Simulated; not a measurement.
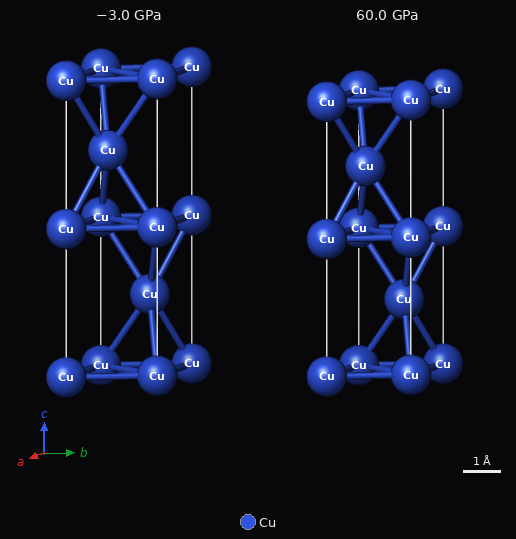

Crystalline Cu (set up in P6_3/mmc), relaxed (cell and atoms) at several target pressures. The picture shows the first and the last member. The picture is a ball-and-stick view of the cell of the calculation, seen slightly off an axis.

Computed with an electronic-structure code: DFT PBEsol, scalar-relativistic, plane waves, PAW. Set-up: plane-wave cutoff 420 eV; k-point mesh 18 × 18 × 6 at −3.0 to 30.0, 24 × 24 × 6 at 60.0 GPa; occupations gaussian; smearing width 0.1 eV; no spin polarisation; cell and atoms relaxed; force threshold 0.008 eV/Å.

| pressure (GPa) | volume (Å³/atom) | a (Å) | c (Å) |
| --- | --- | --- | --- |
| −3.0 | 11.534 | 2.536 | 8.286 |
| 0.0 | 11.321 | 2.520 | 8.235 |
| 3.0 | 11.128 | 2.505 | 8.189 |
| 8.0 | 10.845 | 2.484 | 8.119 |
| 15.0 | 10.509 | 2.458 | 8.035 |
| 30.0 | ? | ? | ? |
| 60.0 | 9.158 | 2.348 | 7.675 |

### Fill in the missing row.

Murnaghan's form V = V₀(1 + B′P/B₀)^(−1/B′), with V₀ = 11.321 Å³ from the row at zero pressure, fits the other rows with B₀ = 169 GPa and B′ = 4.50 (largest miss 0.003 Å³). At 30.0 GPa it gives 11.321 × (1 + 4.50 × 30.0/169)^(−1/4.50) = 9.936 Å³ per atom. The calculation gives 9.944 Å³/atom (a = 2.413 Å, c = 7.888 Å). The estimate is 0.008 Å³/atom too low. From the first member to the last: Cu–Cu 2.536 → 2.348 Å.

The whole series:

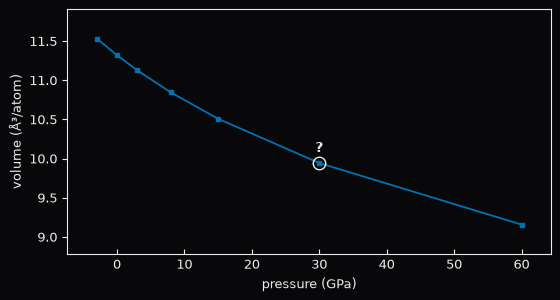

Each member starts from this one structure; whether another phase lies lower wasn't checked.

Time and hardware: 7 of the runs behind this (inputs of 4 atoms) needed 28 to 94 s of wall time each (median 62 s), on one thread of AMD EPYC 9R45 (Zen 5) or Arm Neoverse V2. For example: PBEsol cell relaxation, 28 s. Launch command: `dft run input.yaml --threads 1 --pin off --max-ram 2560MiB --backend cpu --events-out ev --progress --plain --runs-dir out`. The hosts were shared with other jobs. The program was a development build.
